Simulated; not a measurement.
## A series of single points on RuSi

System: RuSi (Pm-3m, 2 atoms in the cell).
Method: Kohn-Sham DFT of a periodic cell, PBE, built-in PAW, no spin polarisation.

The 5 runs differ only in the geometry, by an even scaling of the cell at fixed fractional positions. The structure derives from a Materials Project entry.

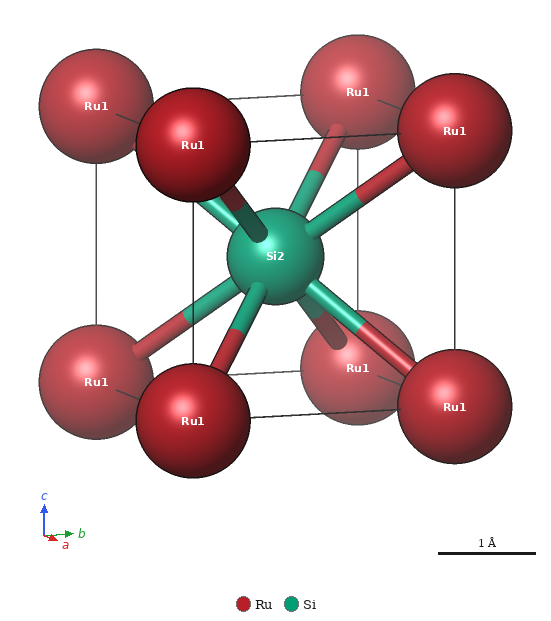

Figure 1. The structure of run 3 (ball-and-stick view of the cell of the calculation, seen slightly off an axis; atoms are numbered from 1 in the order of the input).

**Input of run 3**
```yaml
crystal:
  lattice:
    - [2.8965521778, 0.0, 0.0]
    - [0.0, 2.8965521778, 0.0]
    - [0.0, 0.0, 2.8965521778]
  atoms:
    - { symbol: Ru, position: [0.0, 0.0, 0.0] }
    - { symbol: Si, position: [0.5, 0.5, 0.5] }
hamiltonian:
  xc: pbe
  pseudopotentials: { kind: paw }
kpoints:
  mp_grid: { grid: [9, 9, 9] }
scf:
  occupations: { method: fermi_dirac, width: 0.05 }
output:
  forces: true
  stress: true
  eigenvalues: true
```

Command:
```bash
dft run input.yaml --threads 1 --pin off --max-ram 2560MiB --backend cpu --events-out ev --progress --plain --runs-dir out
```

Lattice vectors (Å) and fractional positions of run 3:
```
   2.896552    0.000000    0.000000
   0.000000    2.896552    0.000000
   0.000000    0.000000    2.896552
Ru  0.000000  0.000000  0.000000
Si  0.500000  0.500000  0.500000
```

Run 4 differs from it as follows:
```diff
-    - [2.8965521778, 0.0, 0.0]
-    - [0.0, 2.8965521778, 0.0]
-    - [0.0, 0.0, 2.8965521778]
+    - [2.91612407, 0.0, 0.0]
+    - [0.0, 2.91612407, 0.0]
+    - [0.0, 0.0, 2.91612407]
```

**Results, with one run withheld**

| run | volume per atom (Å³) | free energy per atom, from the lowest run given (meV) | pressure (GPa) |
| --- | --- | --- | --- |
| 1 | 11.655 | 72.14 | 25.77 |
| 2 | 11.903 | 38.05 | 18.41 |
| 3 | 12.151 | 14.80 | 11.74 |
| 4 | 12.399 | ? | ? |
| 5 | 12.895 | 0.00 | −4.49 |

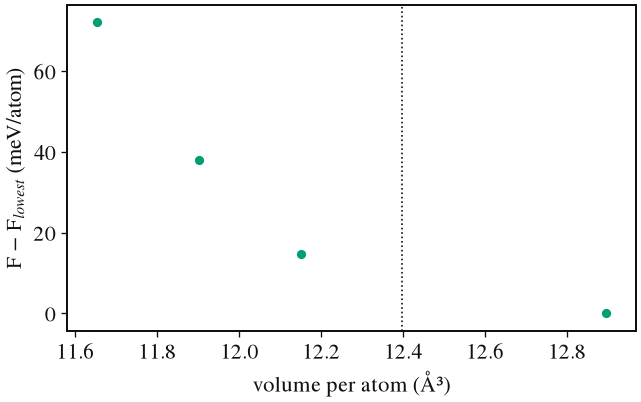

Figure 2. Free energy per atom of the runs given; the dotted line marks run 4.

Fit the runs given and predict run 4.

A quadratic polynomial in V^(−2/3) (the Birch–Murnaghan form), fitted to the 4 runs given, misses them by at most 0.02 meV per atom. With x = V^(−2/3) − 0.18935 Å⁻², it reads F = 15.854 + 7285.6 x + 6.8973e+05 x² (meV per atom). At run 4 it gives 1.28 meV per atom, and the run itself gives 1.36. The slope of the fit gives a pressure −dF/dV of 5.77 GPa there, and the run prints 5.74 GPa. The fit has its minimum at 12.663 Å³ per atom, where V d²F/dV² gives 263 GPa: the bulk modulus at this level, since symmetry fixes the shape and the positions.

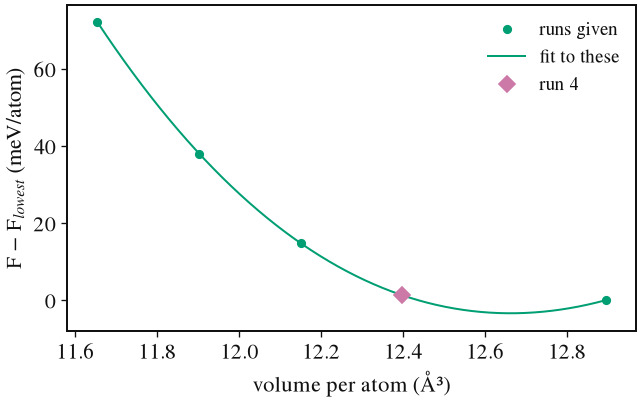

Figure 3. The fit and the withheld run.

**Output, shortened to warnings, some set-up lines, iterations and results (run 4)**
```
Basis set: ecut = 420 eV, 461 PW (Γ), exchange–correlation on 40×40×40 points (8 copies of the dense FFT grid, shifted against one another)
Symmetry: 48 space group operations
k-points: 35 of 729
Initial density: superposition of atomic densities (neutral atoms: chi_scale 0, normalization atom), corrected by the library's trained network
[...]
SCF iter   1: F=—  HF=-6515.740340 eV  |F-HF|=—  |Δ(HF+E_count)|=         —  Δρ=6.63e-3  dr2=1.26e-2  ethr=1.77e-3  ⟨swp⟩=5.2  Hψ=2748  notcnv=0
SCF iter   2: F=—  HF=-6515.737157 eV  |F-HF|=—  |Δ(HF+E_count)|=   3.18e-3  Δρ=2.40e-3  dr2=1.23e-3  ethr=6.32e-5  ⟨swp⟩=1.7  Hψ=917  notcnv=0
SCF iter   3: F=—  HF=-6515.736713 eV  |F-HF|=—  |Δ(HF+E_count)|=   4.44e-4  Δρ=4.96e-4  dr2=4.20e-5  ethr=6.17e-6  ⟨swp⟩=1.5  Hψ=552  notcnv=0
SCF iter   4: F=—  HF=-6515.736737 eV  |F-HF|=—  |Δ(HF+E_count)|=   2.41e-5  Δρ=5.05e-5  dr2=1.66e-7  ethr=2.10e-7  ⟨swp⟩=2.2  Hψ=636  notcnv=0
SCF iter   5: F=-6515.736737 eV  HF=-6515.736737 eV  |F-HF|=1.30e-9  |Δ(HF+E_count)|=   1.73e-7  Δρ=6.25e-6  dr2=2.52e-9  ethr=8.30e-10  ⟨swp⟩=2.3  Hψ=815  notcnv=0
SCF iter   6: F=-6515.736737 eV  HF=-6515.736737 eV  |F-HF|=1.73e-11  |Δ(HF+E_count)|=   1.81e-9  Δρ=4.94e-7  dr2=1.94e-11  ethr=1.26e-11  ⟨swp⟩=2.0  Hψ=1518  notcnv=0
SCF 1 converged in 6 iterations: F = -6515.736737 eV  dr2 = 1.94e-11
SCF converged after 6 iterations
Free energy (F): -6515.736737 eV
Harris-Foulkes:  -6515.736737 eV  (|F-HF|=1.73e-11)
Internal energy: -6515.733655 eV  (E = F + TS)
E sigma→0 (E₀):  -6515.735196 eV
Entropy (-TS):   -0.003082 eV (-1.541 meV/atom)
Fermi energy:    19.700759 eV
--- Per-component energies (eV) ---
  E_band       = -66.425211
  E_kinetic    = 563.450909
  E_local      = -1648.375157  (includes V_loc(G=0)·N_el)
  E_nonlocal   = 368.399649
  E_hartree    = 582.890665
  E_xc         = -249.184541
  E_vxc        = -290.682929  (∫ρ·V_xc dr)
  E_paw        = -3974.065609  (= ΣΔE_a)
  E_vpaw       = -224.998657  (= ΣTr[D̂ρ^β])
  E_aug_tail   = -0.000213  (compensation charges beyond the density's cutoff)
  E_ewald      = -2158.849359
  E_smearing   = -0.003082  (= −TS)
  E_closure    = -0.000000  (closes the sum)
  Σ components = -6515.736737   (vs F -6515.736737, Δ=0.00e0)
--- Forces (eV/Å), atoms counted from 1 ---
  atom   1  Ru    -0.00000000     0.00000000     0.00000000
  atom   2  Si    -0.00000000     0.00000000    -0.00000000
  max |Σ_I F_I| component: 1.18e-30 eV/Å
--- Stress (GPa, compression-positive) ---
        5.736734       0.000000       0.000000
        0.000000       5.736734       0.000000
        0.000000       0.000000       5.736734
  P = ⅓ Tr σ = 5.7367 GPa (57.367 kbar)
```

Cost: 5 timed runs behind this (PBE single point; inputs of 2 atoms) took 0.7 to 0.89 s of wall time each (median 0.76 s), on one thread of Intel Xeon at 2.3 GHz. The hosts were shared, so the times are rough. The program was a development build.
